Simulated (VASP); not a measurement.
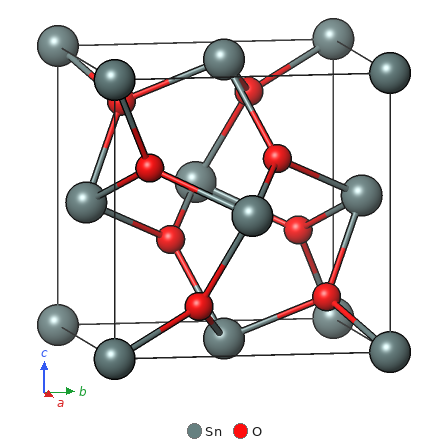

System: SnO₂, space group Pa-3 (No. 205). The picture shows the conventional cell.

Starting cell:
```
Sn O
1.0
     5.10712    0.00000    0.00000
     0.00000    5.10712    0.00000
     0.00000    0.00000    5.10712
Sn O
4 8
Direct
  0.00000 0.00000 0.00000
  0.50000 0.00000 0.50000
  0.50000 0.50000 0.00000
  0.00000 0.50000 0.50000
  0.66054 0.83946 0.16054
  0.83946 0.16054 0.66054
  0.16054 0.66054 0.83946
  0.33946 0.33946 0.33946
  0.66054 0.66054 0.66054
  0.83946 0.33946 0.16054
  0.16054 0.83946 0.33946
  0.33946 0.16054 0.83946
```

Calculation (VASP 6.6.1): plane-wave DFT, no spin polarisation; energies at scaled volumes of the given cell, shape and fractions fixed, counted from the fit's minimum, third-order Birch-Murnaghan fit. Level: r2SCAN.

- k mesh: 4×4×4
- occupations: Gaussian
- smearing width: 0.02 eV
- potentials: VASP PAW PBE potentials, recommended
- wave cutoff: 520 eV

What does the calculation give for the energy against volume? The volume takes the values 10.66, 10.88, 11.10, 11.32, 11.54 Å³/atom.

A third-order Birch–Murnaghan fit gives V0 = 11.13 Å³/atom, B0 = 231 GPa and B′ = 5.0. The energy is 15.68 meV/atom at volume 10.66 Å³/atom and 10.49 meV/atom at 11.54 Å³/atom; the lowest computed point is at volume 11.10 Å³/atom (0.07 meV/atom).

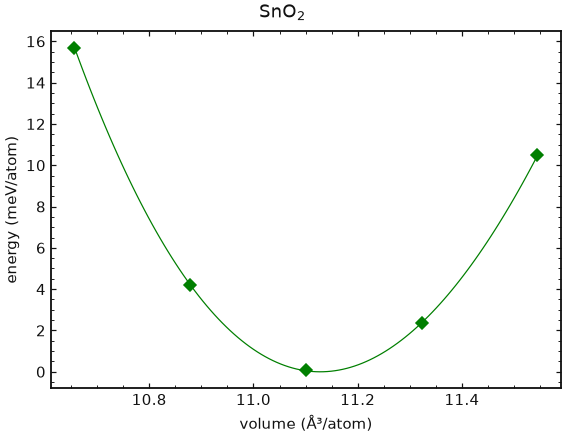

Keep in mind: the atomic fractions, and in a volume scan the shape, are frozen while scaling, which makes layered, chain and framework solids too stiff.

Time and hardware: 6 timed runs behind this (r2SCAN equation of state; inputs of 12 atoms) needed 60 s to 5.3 min of wall time each (median 64 s), on 4 MPI ranks of Intel Xeon 6975P-C (Granite Rapids). Launch command: `mpirun -np 4 vasp_std > vasp.out`. The hosts were shared, so the times are rough.
